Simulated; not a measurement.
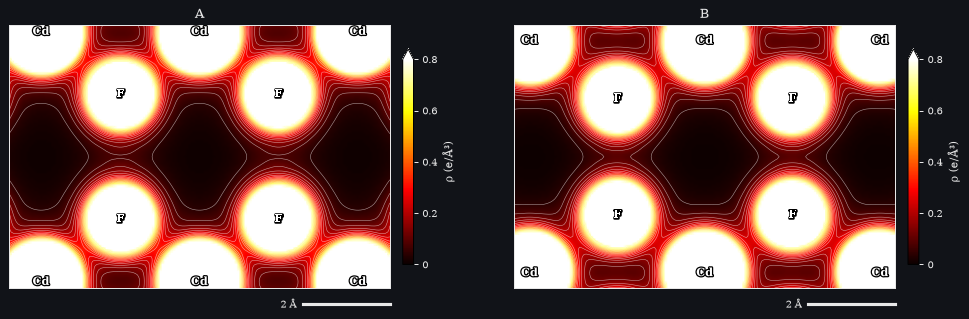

CdF2. The valence electron density of two cells that differ in size and shape, on the (100) plane of each (indices in the axes of the calculation cell), at one length scale and on one colour scale; one has 12.7 and the other 14.5 Å³ an atom.

Space group I4/mmm.

Computed with DFT PBE, scalar-relativistic, plane waves, PAW.

Core electrons are frozen (PAW), and the valence fields are smoothed inside the atomic spheres.

> Which panel shows the smaller cell, and what does the compression change?

Panel A is the smaller cell, by 12 % in volume. From the larger cell to the smaller, the shortest Cd–F contact goes from 2.42 to 2.32 Å, and the density at its midpoint from 0.26 to 0.33 e/Å³; the pressure goes from −4.4 to 8 GPa; the Kohn–Sham gap goes from 2.6 eV to 2.9 eV.

Timing: of two timed runs behind this (PBE cell relaxation; inputs of 6 atoms), the shorter took 13 s of wall time and the longer 24 s, on one thread of Intel Xeon Platinum 8488C (Sapphire Rapids). The hosts were shared with other jobs. The program was a development build.
